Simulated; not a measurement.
# Pd: what the fields show

Input file:

```
crystal:
  lattice:
    - [2.8293070111, 0.0, 0.0]
    - [-1.4146535056, 2.4502517468, 0.0]
    - [0.0, 0.0, 4.7047899813]
  atoms:
    - { symbol: Pd, position: [0.6666666667, 0.3333333333, 0.75], spin: 0.6 }
    - { symbol: Pd, position: [0.3333333333, 0.6666666667, 0.25], spin: 0.6 }
magnetization:
  spin_polarized: true
kpoints:
  mp_grid: { grid: [14, 14, 7] }
scf:
  occupations: { method: fermi_dirac, width: 0.05 }
  lower_state_search: "off"
hamiltonian:
  xc: pbe
  pseudopotentials: { kind: paw }
output:
  forces: true
  stress: true
  eigenvalues: true
  populations: true
  write_density: true
  write_potential: true
  elf: true
  volumetric_format: npy
```

Run with:

```sh
dft run input.yaml --threads 1 --pin off --max-ram 3072MiB --backend cpu --events-out ev --progress --plain --runs-dir out
```

Below, planes, directions and counts refer to the conventional cell (a = 2.83 Å, b = 2.83 Å, c = 4.70 Å, α = 90.00°, β = 90.00°, γ = 120.00°).

Space group P6₃/mmc; a cell that goes back to a database of computed crystals (as listed there, or changed since), not necessarily the ambient phase; computed pressure about −8 GPa in this cell; spin-polarised.

All numbers below come from DFT, PBE, PAW with the program's default frozen-core files, scalar-relativistic.

Core electrons are frozen (PAW), and the valence fields are smoothed inside the atomic spheres.

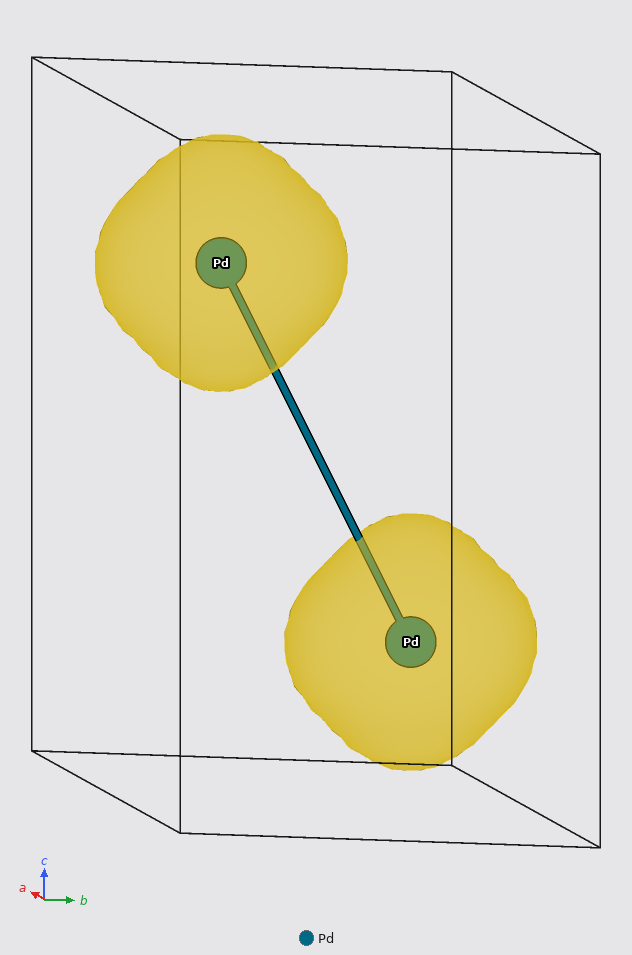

Figure 1. Isosurfaces of the spin density at +0.06 (yellow) and −0.06 e/Å³ (cyan), seen at an oblique angle. Sticks mark near contacts.

Q: Describe the spin distribution.

A: The largest spin moments sit on Pd: +0.4 μB (×2) in one cell of 2 atoms: parallel moments (a ferromagnetic arrangement) in this solution. The cell of the calculation (2 atoms) carries 0.8 μB of net spin moment. Only one sign reaches the isovalue.

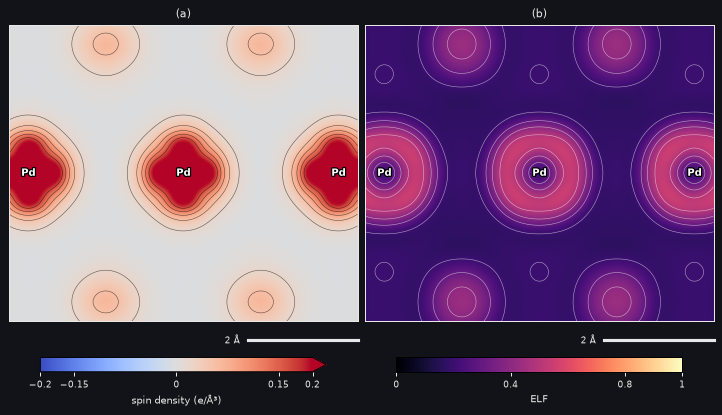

Figure 2. (a) spin density; (b) electron localisation function on the (010) plane of the conventional cell.

Q: What do the fields say about this system?

A: The plane passes through Pd nuclei.
Atoms just off the plane (Pd, 0.8 Å away) can leave unmarked features too.
Pd–Pd (2.83 Å): the ELF is about 0.20 at the midpoint: no localised pair shows between them.
The features right at Pd lie inside the PAW spheres, where the map follows smoothed inner orbitals and isn't to be read closely.

Q: Does the calculation give a band gap?

A: It is gapless in this calculation (a metal or semimetal).

Cost: the run behind this (2 atoms in its input) needed 11 s (wall time) on one thread of Arm Neoverse V2, with a peak memory of 0.36 GiB. The host was shared, so the time is rough. The program was a development build.
